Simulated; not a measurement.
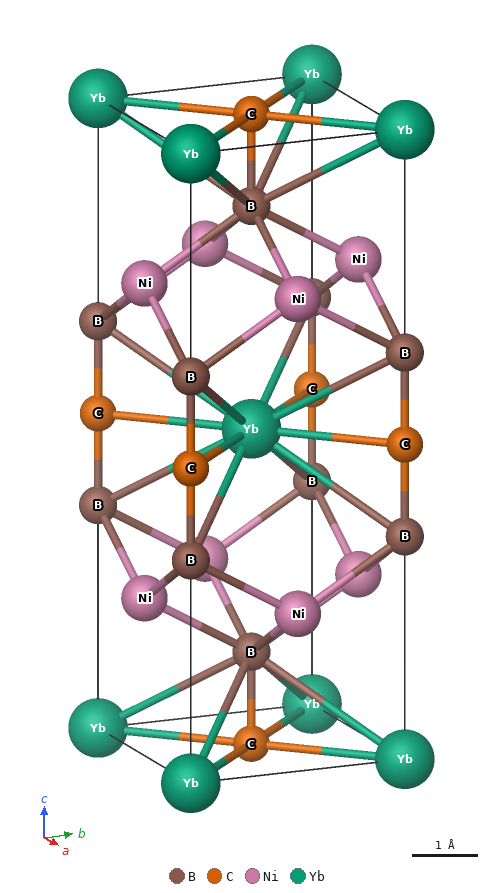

A ball-and-stick rendering, viewed slightly off an axis. The wireframe shows the conventional unit cell.

Cell dimensions are a = 3.60 Å, b = 3.60 Å, c = 10.05 Å, α = 90.00°, β = 90.00°, γ = 90.00°.

The composition is YbNi₂B₂C.

### What are the crystal system and the lattice centring?

Body-centred tetragonal.

### What space-group symmetry does the structure have?

I4/mmm (No. 139), with B on 4e, C on 2b, Ni on 4d and Yb on 2a.

Source of the structure: a structure listed in the Materials Project. Earlier steps of the study, as a rule a relaxation of our own, may have changed the cell and positions, so they can lie some per cent off the listed ones. It was the input of a calculation with the program.

Run time: the PBE single point behind this (6 atoms in its input) took 7.5 s on 8 threads of Arm Neoverse V2, with a peak memory of 0.65 GiB. The host was shared, and the program was a development build.
